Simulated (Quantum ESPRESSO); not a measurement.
Electronic-structure run of HgTe (part 1 of 3)

HgTe (F-43m, 2 atoms in the cell), computed with Kohn-Sham DFT of a periodic cell, PBE with D3, spin-orbit coupling, PseudoDojo 0.4 FR PBE standard, no spin polarisation (Quantum ESPRESSO 7.5).

The structure derives from an entry of the Crystallography Open Database.

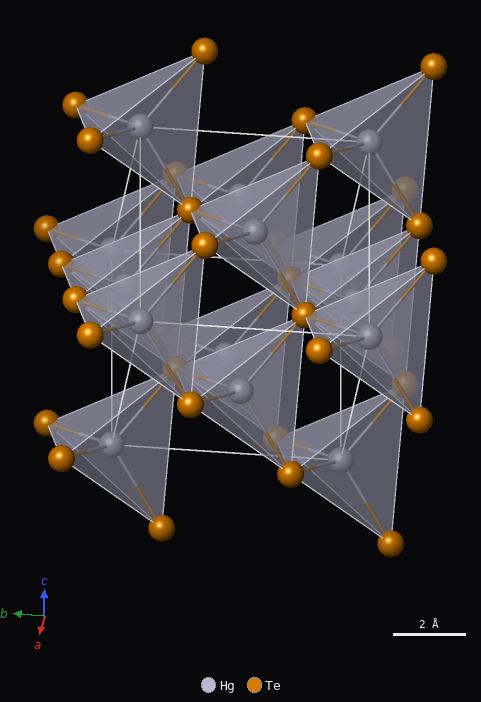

*The structure (polyhedral view of the cell 4 times as large as that of the calculation, set on its symmetry axes, seen at an oblique angle; polyhedra are completed across the faces of the cell). An atom can appear more than once, as a periodic image.*

Results in brief:

| quantity | value |
| --- | --- |
| outcome | converged |
| space group (tolerance 0.01 Å) | F-43m (216) |
| electrons treated | 36 |
| free energy | −7393.4516 eV |
| gap on the k-point mesh | 0.26 eV |
| pressure | 2.34 GPa |
| largest force (length of the vector) | under 0.001 eV/Å |
| hardware | 1 thread of AMD EPYC (Zen 3), 24 GiB of memory available, shared host |
| wall time | 9.6 min |
| peak memory | 0.62 GiB |

Notes:

Settings noted for this run: kshift set to [1, 1, 1]; diagonalization set to rmm-davidson; mixing_mode set to local-TF.

The input:
```
&CONTROL
  calculation = 'scf'
  prefix = 'pwscf'
  outdir = './tmp'
  pseudo_dir = './pseudo'
  tprnfor = .true.
  tstress = .true.
  disk_io = 'low'
/
&SYSTEM
  ibrav = 0
  A = 4.5459895
  nat = 2
  ntyp = 2
  ecutwfc = 80
  nbnd = 52
  occupations = 'fixed'
  noncolin = .true.
  lspinorb = .true.
  vdw_corr = 'grimme-d3'
  dftd3_version = 3
/
&ELECTRONS
  conv_thr = 4d-10
  electron_maxstep = 120
  mixing_beta = 0.5
  diagonalization = 'rmm-davidson'
  mixing_mode = 'local-TF'
/
ATOMIC_SPECIES
Hg   200.5920 Hg.upf
Te   127.6000 Te.upf
CELL_PARAMETERS alat
   0.0000000000    0.7071067806    0.7071067806
   0.7071067806    0.0000000000    0.7071067806
   0.7071067806    0.7071067806    0.0000000000
ATOMIC_POSITIONS alat
Hg     0.0000000000    0.0000000000    0.0000000000
Te     1.0606601709    1.0606601709    1.0606601709
K_POINTS automatic
7 7 7 1 1 1
```

File pp_density.in:
```
&INPUTPP
  prefix = 'pwscf'
  outdir = './tmp'
  filplot = 'density.dat'
  plot_num = 0
/
&PLOT
  nfile = 1
  filepp(1) = 'density.dat'
  iflag = 3
  output_format = 6
  fileout = 'density.cube'
/
```

File pp_potential.in:
```
&INPUTPP
  prefix = 'pwscf'
  outdir = './tmp'
  filplot = 'potential.dat'
  plot_num = 11
/
&PLOT
  nfile = 1
  filepp(1) = 'potential.dat'
  iflag = 3
  output_format = 6
  fileout = 'potential.cube'
/
```

File bands.in:
```
&CONTROL
  calculation = 'bands'
  prefix = 'pwscf'
  outdir = './tmp'
  pseudo_dir = './pseudo'
  disk_io = 'low'
  verbosity = 'high'
/
&SYSTEM
  ibrav = 0
  A = 4.5459895
  nat = 2
  ntyp = 2
  ecutwfc = 80
  nbnd = 52
  occupations = 'fixed'
  noncolin = .true.
  lspinorb = .true.
  vdw_corr = 'grimme-d3'
  dftd3_version = 3
/
&ELECTRONS
  conv_thr = 1d-08
  electron_maxstep = 120
  mixing_beta = 0.5
  diagonalization = 'rmm-davidson'
  mixing_mode = 'local-TF'
  diago_full_acc = .true.
/
ATOMIC_SPECIES
Hg   200.5920 Hg.upf
Te   127.6000 Te.upf
CELL_PARAMETERS alat
   0.0000000000    0.7071067806    0.7071067806
   0.7071067806    0.0000000000    0.7071067806
   0.7071067806    0.7071067806    0.0000000000
ATOMIC_POSITIONS alat
Hg     0.0000000000    0.0000000000    0.0000000000
Te     1.0606601709    1.0606601709    1.0606601709
K_POINTS crystal
60
 0.0000000000  0.0000000000  0.0000000000 1
 0.0625000000  0.0000000000  0.0625000000 1
 0.1250000000  0.0000000000  0.1250000000 1
 0.1875000000  0.0000000000  0.1875000000 1
 0.2500000000  0.0000000000  0.2500000000 1
 0.3125000000  0.0000000000  0.3125000000 1
 0.3750000000  0.0000000000  0.3750000000 1
 0.4375000000  0.0000000000  0.4375000000 1
 0.5000000000  0.0000000000  0.5000000000 1
 0.5000000000  0.0625000000  0.5625000000 1
 0.5000000000  0.1250000000  0.6250000000 1
 0.5000000000  0.1875000000  0.6875000000 1
 0.5000000000  0.2500000000  0.7500000000 1
 0.4375000000  0.3125000000  0.7500000000 1
 0.3750000000  0.3750000000  0.7500000000 1
 0.3375000000  0.3375000000  0.6750000000 1
 0.3000000000  0.3000000000  0.6000000000 1
 0.2625000000  0.2625000000  0.5250000000 1
 0.2250000000  0.2250000000  0.4500000000 1
 0.1875000000  0.1875000000  0.3750000000 1
 0.1500000000  0.1500000000  0.3000000000 1
 0.1125000000  0.1125000000  0.2250000000 1
 0.0750000000  0.0750000000  0.1500000000 1
 0.0375000000  0.0375000000  0.0750000000 1
 0.0000000000  0.0000000000  0.0000000000 1
 0.0625000000  0.0625000000  0.0625000000 1
 0.1250000000  0.1250000000  0.1250000000 1
 0.1875000000  0.1875000000  0.1875000000 1
 0.2500000000  0.2500000000  0.2500000000 1
 0.3125000000  0.3125000000  0.3125000000 1
 0.3750000000  0.3750000000  0.3750000000 1
 0.4375000000  0.4375000000  0.4375000000 1
 0.5000000000  0.5000000000  0.5000000000 1
 0.5250000000  0.4500000000  0.5250000000 1
 0.5500000000  0.4000000000  0.5500000000 1
 0.5750000000  0.3500000000  0.5750000000 1
 0.6000000000  0.3000000000  0.6000000000 1
 0.6250000000  0.2500000000  0.6250000000 1
 0.5833333333  0.2500000000  0.6666666667 1
 0.5416666667  0.2500000000  0.7083333333 1
 0.5000000000  0.2500000000  0.7500000000 1
 0.5000000000  0.2857142857  0.7142857143 1
 0.5000000000  0.3214285714  0.6785714286 1
 0.5000000000  0.3571428571  0.6428571429 1
 0.5000000000  0.3928571429  0.6071428571 1
 0.5000000000  0.4285714286  0.5714285714 1
 0.5000000000  0.4642857143  0.5357142857 1
 0.5000000000  0.5000000000  0.5000000000 1
 0.4821428571  0.4821428571  0.5357142857 1
 0.4642857143  0.4642857143  0.5714285714 1
 0.4464285714  0.4464285714  0.6071428571 1
 0.4285714286  0.4285714286  0.6428571429 1
 0.4107142857  0.4107142857  0.6785714286 1
 0.3928571429  0.3928571429  0.7142857143 1
 0.3750000000  0.3750000000  0.7500000000 1
 0.6250000000  0.2500000000  0.6250000000 1
 0.5937500000  0.1875000000  0.5937500000 1
 0.5625000000  0.1250000000  0.5625000000 1
 0.5312500000  0.0625000000  0.5312500000 1
 0.5000000000  0.0000000000  0.5000000000 1
```

Launched with:
```bash
OMP_NUM_THREADS=1 pw.x -in pw.in > pw.out
OMP_NUM_THREADS=1 pp.x -in pp_density.in > pp_density.out
OMP_NUM_THREADS=1 pp.x -in pp_potential.in > pp_potential.out
OMP_NUM_THREADS=1 pw.x -in bands.in > bands.out
```

Output:
```
This program is part of the open-source Quantum ESPRESSO suite
     for quantum simulation of materials; please cite
         "P. Giannozzi et al., J. Phys.:Condens. Matter 21 395502 (2009);
         "P. Giannozzi et al., J. Phys.:Condens. Matter 29 465901 (2017);
         "P. Giannozzi et al., J. Chem. Phys. 152 154105 (2020);
          URL
     in publications or presentations arising from this work. More details at

     Message from routine setup:
     using ibrav=0 with symmetry is DISCOURAGED, use correct ibrav instead

     G-vector sticks info
     --------------------
     sticks:   dense  smooth     PW     G-vecs:    dense   smooth      PW
     Sum        1639    1639    475                43599    43599    6855

     Using Slab Decomposition

     bravais-lattice index     =            0
     lattice parameter (alat)  =       8.5907  a.u.
     unit-cell volume          =     448.2981 (a.u.)^3
     number of atoms/cell      =            2
     number of atomic types    =            2
     number of electrons       =        36.00
     number of Kohn-Sham states=           52
     kinetic-energy cutoff     =      80.0000  Ry
     charge density cutoff     =     320.0000  Ry
     scf convergence threshold =      4.0E-10
     mixing beta               =       0.5000
     number of iterations used =            8  local-TF  mixing
     Exchange-correlation= PBE
                           (   1   4   3   4   0   0   0)
     Non magnetic calculation with spin-orbit

     celldm(1)=   8.590675  celldm(2)=   0.000000  celldm(3)=   0.000000
     celldm(4)=   0.000000  celldm(5)=   0.000000  celldm(6)=   0.000000

     crystal axes: (cart. coord. in units of alat)
               a(1) = (   0.000000   0.707107   0.707107 )
               a(2) = (   0.707107   0.000000   0.707107 )
               a(3) = (   0.707107   0.707107   0.000000 )

     reciprocal axes: (cart. coord. in units 2 pi/alat)
               b(1) = ( -0.707107  0.707107  0.707107 )
               b(2) = (  0.707107 -0.707107  0.707107 )
               b(3) = (  0.707107  0.707107 -0.707107 )

     PseudoPot. # 1 for Hg read from file:
     Hg.upf
     Pseudo is Norm-conserving + core correction, Zval = 20.0
     Generated using ONCVPSP code by D. R. Hamann
     Using radial grid of 1246 points, 12 beta functions with:
                l(1) =   0
                l(2) =   0
                l(3) =   1
                l(4) =   1
                l(5) =   1
                l(6) =   1
                l(7) =   2
                l(8) =   2
                l(9) =   2
               l(10) =   2
               l(11) =   3
               l(12) =   3

     PseudoPot. # 2 for Te read from file:
     Te.upf
     Pseudo is Norm-conserving + core correction, Zval = 16.0
     Generated using ONCVPSP code by D. R. Hamann
     Using radial grid of 1324 points, 10 beta functions with:
                l(1) =   0
                l(2) =   0
                l(3) =   1
                l(4) =   1
                l(5) =   1
                l(6) =   1
                l(7) =   2
                l(8) =   2
                l(9) =   2
               l(10) =   2

     atomic species   valence    mass     pseudopotential
     Hg               20.00   200.59200     Hg( 1.00)
     Te               16.00   127.60000     Te( 1.00)

     24 Sym. Ops. (no inversion) found

   Cartesian axes

     site n.     atom                  positions (alat units)
         1        Hg     tau(   1) = (   0.0000000   0.0000000   0.0000000  )
         2        Te     tau(   2) = (   1.0606602   1.0606602   1.0606602  )

     --------------------------------------------
     DFT-D3 Dispersion Correction (3-body terms):
     --------------------------------------------
       Reference C6 values for interpolation:

         atom   Coordination number   C6
         Te         0.000           851.07
         Te         0.981           850.20
         Te         1.964           837.16
         Hg         0.000           724.15
         Hg         1.990           597.72

       Values used:

         atom   Coordination number  R0_AB[au]  C6      C8
         Hg         4.258            3.175    597.72  60000.39
         Te         4.076            3.676    837.16  84978.05

         Molecular C6 ( Ry / a.u.^6 ) =      2843.59

     number of k points=    44
                       cart. coord. in units 2pi/alat
        k(    1) = (   0.0505076   0.0505076   0.0505076), wk =   0.0058309
        k(    2) = (   0.1515229   0.1515229  -0.0505076), wk =   0.0174927
        k(    3) = (   0.2525381   0.2525381  -0.1515229), wk =   0.0174927
        k(    4) = (  -0.3535534  -0.3535534   0.4545686), wk =   0.0174927
        k(    5) = (  -0.2525381  -0.2525381   0.3535534), wk =   0.0174927
        k(    6) = (  -0.1515229  -0.1515229   0.2525381), wk =   0.0174927
        k(    7) = (  -0.0505076  -0.0505076   0.1515229), wk =   0.0174927
        k(    8) = (   0.2525381   0.0505076   0.0505076), wk =   0.0174927
        k(    9) = (   0.3535534   0.1515229  -0.0505076), wk =   0.0349854
        k(   10) = (  -0.2525381  -0.4545686   0.5555839), wk =   0.0349854
        k(   11) = (  -0.1515229  -0.3535534   0.4545686), wk =   0.0349854
        k(   12) = (  -0.0505076  -0.2525381   0.3535534), wk =   0.0349854
        k(   13) = (   0.0505076  -0.1515229   0.2525381), wk =   0.0349854
        k(   14) = (   0.4545686   0.0505076   0.0505076), wk =   0.0174927
        k(   15) = (  -0.1515229  -0.5555839   0.6565992), wk =   0.0349854
        k(   16) = (  -0.0505076  -0.4545686   0.5555839), wk =   0.0349854
        k(   17) = (   0.0505076  -0.3535534   0.4545686), wk =   0.0349854
        k(   18) = (   0.1515229  -0.2525381   0.3535534), wk =   0.0349854
        k(   19) = (  -0.7576144   0.0505076   0.0505076), wk =   0.0174927
        k(   20) = (  -0.6565992   0.1515229  -0.0505076), wk =   0.0349854
        k(   21) = (  -0.5555839   0.2525381  -0.1515229), wk =   0.0349854
        k(   22) = (  -0.4545686   0.3535534  -0.2525381), wk =   0.0174927
        k(   23) = (  -0.5555839   0.0505076   0.0505076), wk =   0.0174927
        k(   24) = (  -0.4545686   0.1515229  -0.0505076), wk =   0.0349854
        k(   25) = (  -0.3535534   0.0505076   0.0505076), wk =   0.0174927
        k(   26) = (   0.1515229   0.1515229   0.1515229), wk =   0.0058309
        k(   27) = (   0.2525381   0.2525381   0.0505076), wk =   0.0174927
        k(   28) = (  -0.3535534  -0.3535534   0.6565992), wk =   0.0174927
        k(   29) = (  -0.2525381  -0.2525381   0.5555839), wk =   0.0174927
        k(   30) = (  -0.1515229  -0.1515229   0.4545686), wk =   0.0174927
        k(   31) = (   0.3535534   0.1515229   0.1515229), wk =   0.0174927
        k(   32) = (  -0.2525381  -0.4545686   0.7576144), wk =   0.0349854
        k(   33) = (  -0.1515229  -0.3535534   0.6565992), wk =   0.0349854
        k(   34) = (  -0.0505076  -0.2525381   0.5555839), wk =   0.0349854
        k(   35) = (  -0.8586297   0.1515229   0.1515229), wk =   0.0174927
        k(   36) = (  -0.7576144   0.2525381   0.0505076), wk =   0.0349854
        k(   37) = (  -0.6565992   0.3535534  -0.0505076), wk =   0.0174927
        k(   38) = (  -0.6565992   0.1515229   0.1515229), wk =   0.0174927
        k(   39) = (   0.2525381   0.2525381   0.2525381), wk =   0.0058309
        k(   40) = (  -0.3535534  -0.3535534   0.8586297), wk =   0.0174927
        k(   41) = (  -0.2525381  -0.2525381   0.7576144), wk =   0.0174927
        k(   42) = (  -0.9596449   0.2525381   0.2525381), wk =   0.0174927
        k(   43) = (  -0.8586297   0.3535534   0.1515229), wk =   0.0174927
        k(   44) = (  -0.3535534  -0.3535534  -0.3535534), wk =   0.0029155

     Dense  grid:    43599 G-vectors     FFT dimensions: (  50,  50,  50)

     Initial potential from superposition of free atoms

     starting charge      35.9997, renormalised to      36.0000
     Starting wfcs are   38 randomized atomic wfcs +   14 random wfcs

     Self-consistent Calculation

     iteration #  1     ecut=    80.00 Ry     beta= 0.50
     Davidson diagonalization with overlap
     ethr =  1.00E-02,  avg # of iterations =  5.7

     Threshold (ethr) on eigenvalues was too large:
     Diagonalizing with lowered threshold

     Davidson diagonalization with overlap
     ethr =  1.32E-04,  avg # of iterations =  5.2

     total energy              =    -543.41307775 Ry
     estimated scf accuracy    <       0.04806930 Ry

     iteration #  2     ecut=    80.00 Ry     beta= 0.50
     Davidson diagonalization with overlap
     ethr =  1.34E-04,  avg # of iterations =  1.0

     total energy              =    -543.40512576 Ry
     estimated scf accuracy    <       0.01946466 Ry

     iteration #  3     ecut=    80.00 Ry     beta= 0.50
     RMM-DIIS diagonalization
     ethr =  5.41E-05,  avg # of iterations =  2.8

     total energy              =    -543.40844331 Ry
     estimated scf accuracy    <       0.00032319 Ry

     iteration #  4     ecut=    80.00 Ry     beta= 0.50
     RMM-DIIS diagonalization
     ethr =  8.98E-07,  avg # of iterations =  3.8

     total energy              =    -543.40861382 Ry
     estimated scf accuracy    <       0.00025625 Ry

     iteration #  5     ecut=    80.00 Ry     beta= 0.50
     Davidson diagonalization with overlap
     ethr =  7.12E-07,  avg # of iterations =  5.0

     total energy              =    -543.40866925 Ry
     estimated scf accuracy    <       0.00000345 Ry

     iteration #  6     ecut=    80.00 Ry     beta= 0.50
     RMM-DIIS diagonalization
     ethr =  9.58E-09,  avg # of iterations =  2.8

     total energy              =    -543.40866884 Ry
     estimated scf accuracy    <       0.00000289 Ry

     iteration #  7     ecut=    80.00 Ry     beta= 0.50
     RMM-DIIS diagonalization
     ethr =  8.02E-09,  avg # of iterations =  2.6

     total energy              =    -543.40866900 Ry
     estimated scf accuracy    <       0.00000042 Ry

     iteration #  8     ecut=    80.00 Ry     beta= 0.50
     RMM-DIIS diagonalization
     ethr =  1.17E-09,  avg # of iterations =  3.0

     total energy              =    -543.40866911 Ry
     estimated scf accuracy    <       0.00000002 Ry

     iteration #  9     ecut=    80.00 Ry     beta= 0.50
     RMM-DIIS diagonalization
     ethr =  4.34E-11,  avg # of iterations =  3.9

     total energy              =    -543.40866912 Ry
     estimated scf accuracy    <       0.00000001 Ry

     iteration # 10     ecut=    80.00 Ry     beta= 0.50
     Davidson diagonalization with overlap
     ethr =  2.79E-11,  avg # of iterations =  2.0

     total energy              =    -543.40866912 Ry
     estimated scf accuracy    <          1.3E-09 Ry

     iteration # 11     ecut=    80.00 Ry     beta= 0.50
     RMM-DIIS diagonalization
     ethr =  3.64E-12,  avg # of iterations =  2.8
```
